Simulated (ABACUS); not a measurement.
## Geometry relaxation, with input and output: SrO (part 3 of 3)

SrO (Fm-3m, 2 atoms in the cell); Kohn-Sham DFT of a periodic cell, PBE, PseudoDojo NC SR 0.4.1 PBE standard, no spin polarisation (ABACUS 3.10.1); cutoff 1360.57 eV, 8×8×8 k-mesh, fermi-dirac of 0.05 eV. The structure derives from an entry of the Crystallography Open Database.

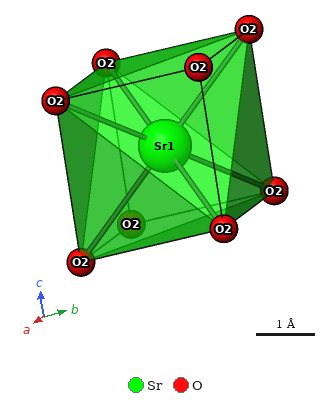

Fig. 1: The geometry at step 1 of the log (polyhedral view of the cell of the calculation, seen slightly off an axis; polyhedra are completed across the faces of the cell; atoms are numbered from 1 in the order of the input).

File mulliken.txt, continued
```
dz^2                                   0              0.0105
dxz                                    0              0.0017
dyz                                    0              0.0014
dx^2-y^2                               0              0.0090
dxy                                    0              0.0041
SUM OVER M                                            0.0267
dz^2                                   1              0.0030
dxz                                    1              0.0009
dyz                                    1              0.0005
dx^2-y^2                               1              0.0030
dxy                                    1              0.0034
SUM OVER M                                            0.0108
SUM OVER M+Zeta                                       0.0375

fz^3                                   0              0.0019
fxz^2                                  0              0.0014
fyz^2                                  0              0.0009
fzx^2-zy^2                             0             -0.0000
fxyz                                   0              0.0001
fx^3-3*xy^2                            0              0.0029
f3yx^2-y^3                             0              0.0024
SUM OVER M                                            0.0097
SUM OVER M+Zeta                                       0.0097

SUM OVER M+Zeta+L                                     6.7256

Total Charge on atom:                  O              6.7256
```

Trajectory as extended XYZ (Å, eV, eV/Å), 3 frames, from step=0 to step=2
```
2
Lattice="0.0000 2.5663 2.5663 2.5663 0.0000 2.5663 2.5663 2.5663 0.0000" Properties=species:S:1:pos:R:3:forces:R:3 step=0 energy=-1384.79881 pressure_GPa=3.22
Sr    2.5663    2.5663    2.5663    0.0000   0.0000   0.0000
O     0.0000    0.0000    0.0000    0.0000   0.0000   0.0000
2
Lattice="-0.0000 2.6099 2.6099 2.6099 0.0000 2.6099 2.6099 2.6099 -0.0000" Properties=species:S:1:pos:R:3:forces:R:3 step=1 energy=-1384.80844 pressure_GPa=-1.26
Sr    2.6099    2.6099    2.6099    0.0000   0.0000   0.0000
O     0.0000    0.0000    0.0000    0.0000   0.0000   0.0000
2
Lattice="-0.0000 2.5965 2.5965 2.5965 0.0000 2.5965 2.5965 2.5965 -0.0000" Properties=species:S:1:pos:R:3:forces:R:3 step=2 energy=-1384.81060 pressure_GPa=-0.01
Sr    2.5965    2.5965    2.5965    0.0000   0.0000   0.0000
O     0.0000    0.0000    0.0000    0.0000   0.0000   0.0000
```

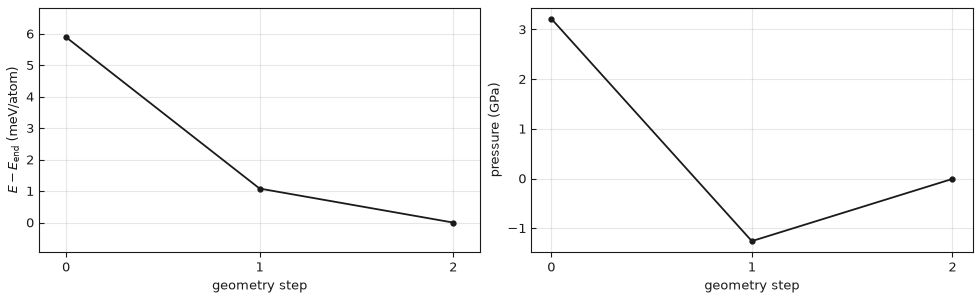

Fig. 2: Progress of the relaxation, step by step (steps are counted from 0).

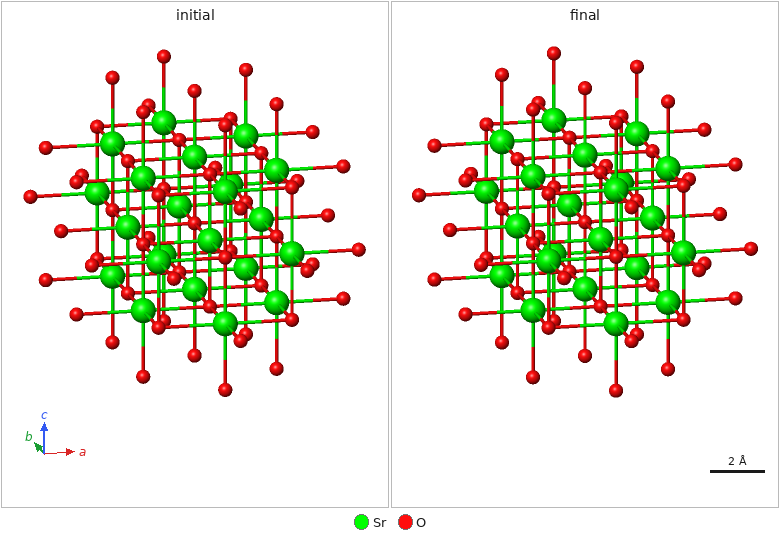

Fig. 3: Before (left) and after (right) the relaxation, at one scale (ball-and-stick view of the cell 4 times as large as that of the calculation, set on its symmetry axes, repeated 1 × 2 × 1, with bonded neighbours outside it, seen slightly off an axis). Over 2 geometry steps the energy falls by 5.9 meV per atom. All forces vanish by symmetry, so only the cell relaxes. The pressure goes from 3.22 to −0.01 GPa. The atoms keep their places relative to the cell (all moves are under 0.005 Å). The drawn cell changes as follows: a = b = c 5.133 → 5.193 Å (+1.2 %); the volume changes by +3.6 %. Distances before and after: Sr1–O2 2.566 → 2.597 Å. The space group stays Fm-3m (No. 225). (Atoms are counted from 1 in the order of the input.)

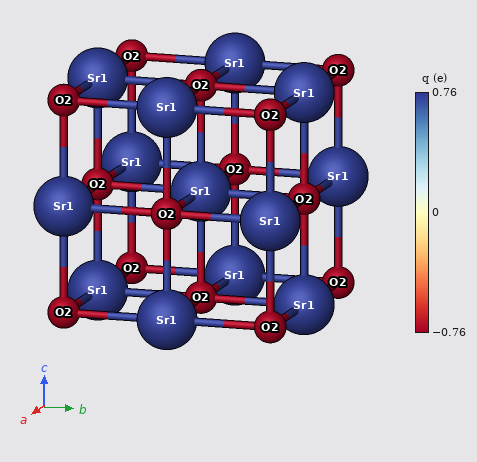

Fig. 4: Mulliken charges, as the colour of each atom (ball-and-stick view of the cell 4 times as large as that of the calculation, set on its symmetry axes, seen slightly off an axis; atoms are numbered from 1 in the order of the input). By element: Sr +0.73 and O −0.73 e.

This output came from the following input.

Input
```python
"""ABACUS run from a structure file: ASE reads it, the script writes STRU, KPT and INPUT."""
import re
import subprocess
import spglib
from ase import Atoms
from ase.io import read
from ase.units import Bohr

atoms = read("SrO.cif")
cell, frac, numbers = spglib.standardize_cell((atoms.cell[:], atoms.get_scaled_positions(), atoms.numbers), to_primitive=True, symprec=1e-4)
atoms = Atoms(numbers=numbers, cell=cell, scaled_positions=frac, pbc=True)  # the primitive cell
atoms = atoms[(-atoms.numbers).argsort(kind="stable")]  # ABACUS lists atoms element by element
pseudo = {'Sr': 'Sr.upf', 'O': 'O.upf'}
orbital = {'Sr': 'Sr_confined-atom_9au_4s3p3d1f.orb', 'O': 'O_confined-atom_6au_3s3p2d1f.orb'}
magmoms = None
kmesh = [8, 8, 8]
params = {
    'suffix': 'SrO',
    'calculation': 'cell-relax',
    'basis_type': 'lcao',
    'pseudo_dir': './',
    'orbital_dir': './',
    'symmetry': 1,
    'dft_functional': 'pbe',
    'ecutwfc': 100,
    'pseudo_rcut': 10,
    'nspin': 1,
    'nbands': 12,
    'ks_solver': 'genelpa',
    'smearing_method': 'fd',
    'smearing_sigma': 0.00367493,
    'scf_thr': 1e-07,
    'scf_nmax': 100,
    'mixing_type': 'broyden',
    'mixing_beta': 0.7,
    'cal_force': 1,
    'cal_stress': 1,
    'out_mul': 1,
    'relax_nmax': 60,
    'force_thr_ev': 0.02,
    'relax_method': 'cg',
    'out_stru': 1,
    'stress_thr': 0.5,
}

symbols = atoms.get_chemical_symbols()
elements = list(dict.fromkeys(symbols))
lines = ["ATOMIC_SPECIES"] + [f"{e} {atoms.get_masses()[symbols.index(e)]:.4f} {pseudo[e]}" for e in elements]
if orbital:
    lines += ["", "NUMERICAL_ORBITAL"] + [orbital[e] for e in elements]
lines += ["", "LATTICE_CONSTANT", f"{1 / Bohr:.10f}", "", "LATTICE_VECTORS"]
lines += [" ".join(f"{x:.10f}" for x in v) for v in atoms.cell]
lines += ["", "ATOMIC_POSITIONS", "Direct"]
for e in elements:
    lines += ["", e, "0.0", str(symbols.count(e))]
    for i, p in enumerate(atoms.get_scaled_positions(wrap=False)):
        if symbols[i] == e:
            mag = "" if magmoms is None else " mag " + " ".join(str(x) for x in (magmoms[i] if isinstance(magmoms[i], list) else [magmoms[i]]))
            lines.append(" ".join(f"{x:.10f}" for x in p) + " 1 1 1" + mag)
open("STRU", "w").write("\n".join(lines) + "\n")
open("KPT", "w").write("K_POINTS\n0\nGamma\n%d %d %d 0 0 0\n" % tuple(kmesh))
open("INPUT", "w").write("INPUT_PARAMETERS\n" + "".join(f"{k:<20s}{v}\n" for k, v in params.items()))

done = subprocess.run(['mpirun', '-np', '4', 'abacus'])
if done.returncode:
    raise SystemExit(done.returncode)
log = open("OUT.SrO/running_cell-relax.log").read()
print("final energy (eV):", re.findall(r"FINAL_ETOT_IS (\S+)", log))
```

File SrO.cif
```
data_SrO
_cell_length_a 5.13260000
_cell_length_b 5.13260000
_cell_length_c 5.13260000
_cell_angle_alpha 90.00000000
_cell_angle_beta 90.00000000
_cell_angle_gamma 90.00000000
_space_group_name_H-M_alt 'Fm-3m'
_space_group_name_Hall '-F 4 2 3'
_space_group_IT_number 225
loop_
_space_group_symop_operation_xyz
'x,y,z'
'-x,-y,-z'
'-y,x,z'
'y,-x,-z'
'-x,-y,z'
'x,y,-z'
'y,-x,z'
'-y,x,-z'
'x,-y,-z'
'-x,y,z'
'-y,-x,-z'
'y,x,z'
'-x,y,-z'
'x,-y,z'
'y,x,-z'
'-y,-x,z'
'z,x,y'
'-z,-x,-y'
'z,-y,x'
'-z,y,-x'
'z,-x,-y'
'-z,x,y'
'z,y,-x'
'-z,-y,x'
'-z,x,-y'
'z,-x,y'
'-z,-y,-x'
'z,y,x'
'-z,-x,y'
'z,x,-y'
'-z,y,x'
'z,-y,-x'
'y,z,x'
'-y,-z,-x'
'x,z,-y'
'-x,-z,y'
'-y,z,-x'
'y,-z,x'
'-x,z,y'
'x,-z,-y'
'-y,-z,x'
'y,z,-x'
'-x,-z,-y'
'x,z,y'
'y,-z,-x'
'-y,z,x'
'x,-z,y'
'-x,z,-y'
'x,y+1/2,z+1/2'
'-x,-y+1/2,-z+1/2'
'-y,x+1/2,z+1/2'
'y,-x+1/2,-z+1/2'
'-x,-y+1/2,z+1/2'
'x,y+1/2,-z+1/2'
'y,-x+1/2,z+1/2'
'-y,x+1/2,-z+1/2'
'x,-y+1/2,-z+1/2'
'-x,y+1/2,z+1/2'
'-y,-x+1/2,-z+1/2'
'y,x+1/2,z+1/2'
'-x,y+1/2,-z+1/2'
'x,-y+1/2,z+1/2'
'y,x+1/2,-z+1/2'
'-y,-x+1/2,z+1/2'
'z,x+1/2,y+1/2'
'-z,-x+1/2,-y+1/2'
'z,-y+1/2,x+1/2'
'-z,y+1/2,-x+1/2'
'z,-x+1/2,-y+1/2'
'-z,x+1/2,y+1/2'
'z,y+1/2,-x+1/2'
'-z,-y+1/2,x+1/2'
'-z,x+1/2,-y+1/2'
'z,-x+1/2,y+1/2'
'-z,-y+1/2,-x+1/2'
'z,y+1/2,x+1/2'
'-z,-x+1/2,y+1/2'
'z,x+1/2,-y+1/2'
'-z,y+1/2,x+1/2'
'z,-y+1/2,-x+1/2'
'y,z+1/2,x+1/2'
'-y,-z+1/2,-x+1/2'
'x,z+1/2,-y+1/2'
'-x,-z+1/2,y+1/2'
'-y,z+1/2,-x+1/2'
'y,-z+1/2,x+1/2'
'-x,z+1/2,y+1/2'
'x,-z+1/2,-y+1/2'
'-y,-z+1/2,x+1/2'
'y,z+1/2,-x+1/2'
'-x,-z+1/2,-y+1/2'
'x,z+1/2,y+1/2'
'y,-z+1/2,-x+1/2'
'-y,z+1/2,x+1/2'
'x,-z+1/2,y+1/2'
'-x,z+1/2,-y+1/2'
'x+1/2,y,z+1/2'
'-x+1/2,-y,-z+1/2'
'-y+1/2,x,z+1/2'
'y+1/2,-x,-z+1/2'
'-x+1/2,-y,z+1/2'
'x+1/2,y,-z+1/2'
'y+1/2,-x,z+1/2'
'-y+1/2,x,-z+1/2'
'x+1/2,-y,-z+1/2'
'-x+1/2,y,z+1/2'
'-y+1/2,-x,-z+1/2'
'y+1/2,x,z+1/2'
'-x+1/2,y,-z+1/2'
'x+1/2,-y,z+1/2'
'y+1/2,x,-z+1/2'
'-y+1/2,-x,z+1/2'
'z+1/2,x,y+1/2'
'-z+1/2,-x,-y+1/2'
'z+1/2,-y,x+1/2'
'-z+1/2,y,-x+1/2'
'z+1/2,-x,-y+1/2'
'-z+1/2,x,y+1/2'
'z+1/2,y,-x+1/2'
'-z+1/2,-y,x+1/2'
'-z+1/2,x,-y+1/2'
'z+1/2,-x,y+1/2'
'-z+1/2,-y,-x+1/2'
'z+1/2,y,x+1/2'
'-z+1/2,-x,y+1/2'
'z+1/2,x,-y+1/2'
'-z+1/2,y,x+1/2'
'z+1/2,-y,-x+1/2'
'y+1/2,z,x+1/2'
'-y+1/2,-z,-x+1/2'
'x+1/2,z,-y+1/2'
'-x+1/2,-z,y+1/2'
'-y+1/2,z,-x+1/2'
'y+1/2,-z,x+1/2'
'-x+1/2,z,y+1/2'
'x+1/2,-z,-y+1/2'
'-y+1/2,-z,x+1/2'
'y+1/2,z,-x+1/2'
'-x+1/2,-z,-y+1/2'
'x+1/2,z,y+1/2'
'y+1/2,-z,-x+1/2'
'-y+1/2,z,x+1/2'
'x+1/2,-z,y+1/2'
'-x+1/2,z,-y+1/2'
'x+1/2,y+1/2,z'
'-x+1/2,-y+1/2,-z'
'-y+1/2,x+1/2,z'
'y+1/2,-x+1/2,-z'
'-x+1/2,-y+1/2,z'
'x+1/2,y+1/2,-z'
'y+1/2,-x+1/2,z'
'-y+1/2,x+1/2,-z'
'x+1/2,-y+1/2,-z'
'-x+1/2,y+1/2,z'
'-y+1/2,-x+1/2,-z'
'y+1/2,x+1/2,z'
'-x+1/2,y+1/2,-z'
'x+1/2,-y+1/2,z'
'y+1/2,x+1/2,-z'
'-y+1/2,-x+1/2,z'
'z+1/2,x+1/2,y'
'-z+1/2,-x+1/2,-y'
'z+1/2,-y+1/2,x'
'-z+1/2,y+1/2,-x'
'z+1/2,-x+1/2,-y'
'-z+1/2,x+1/2,y'
'z+1/2,y+1/2,-x'
'-z+1/2,-y+1/2,x'
'-z+1/2,x+1/2,-y'
'z+1/2,-x+1/2,y'
'-z+1/2,-y+1/2,-x'
'z+1/2,y+1/2,x'
'-z+1/2,-x+1/2,y'
'z+1/2,x+1/2,-y'
'-z+1/2,y+1/2,x'
'z+1/2,-y+1/2,-x'
'y+1/2,z+1/2,x'
'-y+1/2,-z+1/2,-x'
'x+1/2,z+1/2,-y'
'-x+1/2,-z+1/2,y'
'-y+1/2,z+1/2,-x'
'y+1/2,-z+1/2,x'
'-x+1/2,z+1/2,y'
'x+1/2,-z+1/2,-y'
'-y+1/2,-z+1/2,x'
'y+1/2,z+1/2,-x'
'-x+1/2,-z+1/2,-y'
'x+1/2,z+1/2,y'
'y+1/2,-z+1/2,-x'
'-y+1/2,z+1/2,x'
'x+1/2,-z+1/2,y'
'-x+1/2,z+1/2,-y'
loop_
_atom_site_label
_atom_site_type_symbol
_atom_site_symmetry_multiplicity
_atom_site_Wyckoff_symbol
_atom_site_fract_x
_atom_site_fract_y
_atom_site_fract_z
_atom_site_occupancy
Sr1 Sr 4 b 0.5000000000 0.0000000000 0.0000000000 1
O1 O 4 a 0.0000000000 0.0000000000 0.0000000000 1
```

File INPUT
```
INPUT_PARAMETERS
suffix              SrO
calculation         cell-relax
basis_type          lcao
pseudo_dir          ./
orbital_dir         ./
symmetry            1
dft_functional      pbe
ecutwfc             100
pseudo_rcut         10
nspin               1
nbands              12
ks_solver           genelpa
smearing_method     fd
smearing_sigma      0.00367493
scf_thr             1e-07
scf_nmax            100
mixing_type         broyden
mixing_beta         0.7
cal_force           1
cal_stress          1
out_mul             1
relax_nmax          60
force_thr_ev        0.02
relax_method        cg
out_stru            1
stress_thr          0.5
```

File STRU
```
ATOMIC_SPECIES
Sr 87.6200 Sr.upf
O 15.9990 O.upf

NUMERICAL_ORBITAL
Sr_confined-atom_9au_4s3p3d1f.orb
O_confined-atom_6au_3s3p2d1f.orb

LATTICE_CONSTANT
1.8897261258

LATTICE_VECTORS
0.0000000000 2.5663000000 2.5663000000
2.5663000000 0.0000000000 2.5663000000
2.5663000000 2.5663000000 0.0000000000

ATOMIC_POSITIONS
Direct

Sr
0.0
1
0.5000000000 0.5000000000 0.5000000000 1 1 1

O
0.0
1
0.0000000000 0.0000000000 -0.0000000000 1 1 1
```

File KPT
```
K_POINTS
0
Gamma
8 8 8 0 0 0
```

Command:
```bash
OMP_NUM_THREADS=1 python run_abacus.py > log
```

Key numbers

```json
{"quantity": "outcome", "value": "converged"}
{"quantity": "space group (tolerance 0.01 Å)", "value": "Fm-3m (225)"}
{"quantity": "electrons treated", "value": "16"}
{"quantity": "free energy", "value": "−1384.8106 eV"}
{"quantity": "Fermi energy", "value": "9.213 eV"}
{"quantity": "pressure", "value": "−0.01 GPa"}
{"quantity": "final volume", "value": "35.01 Å³"}
{"quantity": "largest force (length of the vector) at the end", "value": "under 0.001 eV/Å"}
{"quantity": "final cell", "value": "a = 3.672 Å, b = 3.672 Å, c = 3.672 Å, α = 60.00°, β = 60.00°, γ = 60.00°"}
{"quantity": "hardware", "value": "4 threads of Intel Xeon (Sapphire Rapids), 16 GiB of memory available, shared host"}
```

Notes

Points of doubt noted for this run: home made orbitals.
